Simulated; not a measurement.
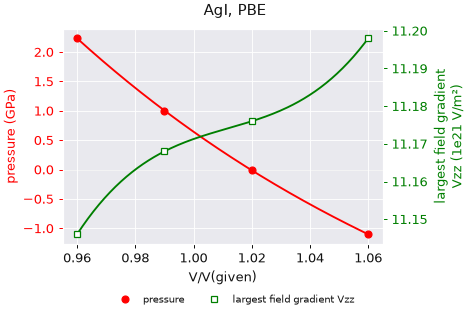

Plotted: pressure and largest field gradient Vzz against V/V(given) for AgI, space group P4/nmm (No. 129).

Cell as given: a = 4.580 Å, b = 4.580 Å, c = 6.000 Å, α = 90.00°, β = 90.00°, γ = 90.00°; 4 atoms.

Computed with an electronic-structure code: periodic Kohn-Sham DFT of a crystal at fixed atoms, scaled to the stated factor times the given cell; pressure positive in compression. Level: PBE.

method frozen-core PAW; relativity scalar; k mesh 5×5×4; occupations Fermi–Dirac; smearing width 0.01 eV; wave cutoff 420 eV; PAW set soft_2.

V(given) is 31.46 Å³/atom.

How does the pressure vary with V/V(given)?

Answer. It falls from 2.233 GPa at V/V(given) 0.96 to −1.101 GPa at 1.06, and changes sign near 1.02.

What does the largest field gradient Vzz do across the range?

Answer. It rises from 11.146 1e21 V/m² at V/V(given) 0.96 to 11.198 1e21 V/m² at 1.06.

Keep in mind: field gradient without spin-orbit coupling on heavy atoms; no spin-orbit coupling on heavy atoms; shape and atomic fractions are frozen while scaling, which makes layered, chain and framework solids too stiff.

The computed values:

```csv
V/V(given),pressure (GPa),largest field gradient Vzz (1e21 V/m²)
0.96,2.233,11.146
0.99,1.005,11.168
1.02,-0.012,11.176
1.06,-1.101,11.198
```

Run times: 4 timed runs behind this (inputs of 4 atoms) needed 6.3 to 8.1 s of wall time each, on one thread of Arm Neoverse V2. Launch command: `dft run input.yaml --threads 1 --pin off --max-ram 4096MiB --backend cpu --events-out ev --progress --plain --runs-dir out`. The hosts were shared, and the program was a development build.
